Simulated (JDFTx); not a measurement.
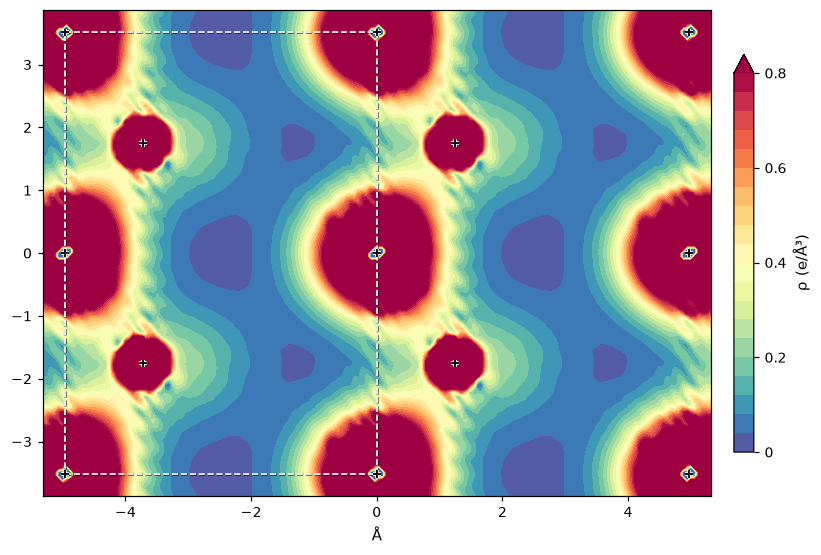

The valence electron density on a plane through atoms (crosses mark nuclei in the plane).

Level of theory: Kohn-Sham DFT of a periodic cell, PBE, PseudoDojo-SR-PBE-0.5-standard (JDFTx 1.7.0 (patched build)).

Candidates:
A. BeSe, a = 4.97 Å, b = 4.97 Å, c = 4.97 Å, α = 90.00°, β = 90.00°, γ = 90.00°. Space group F-43m; computed pressure about 12 GPa in this cell.
B. Ti, a = 4.57 Å, b = 4.57 Å, c = 2.83 Å, α = 90.00°, β = 90.00°, γ = 120.00°. Space group P6/mmm; a structure from a database of computed crystals, not necessarily the ambient phase.

Which system is this?

Answer. Candidate A: BeSe on the (011) plane of the conventional cell, which holds Se and Be. Be–Se (2.15 Å): the density is about 0.68 e/Å³ at the midpoint.

Timing: of two timed runs behind this (inputs of 2 to 3 atoms), the shorter took 71 s of wall time and the longer 7.3 min, on one thread of Arm Neoverse V1 or Arm Neoverse V2. The hosts were shared, so the times are rough.
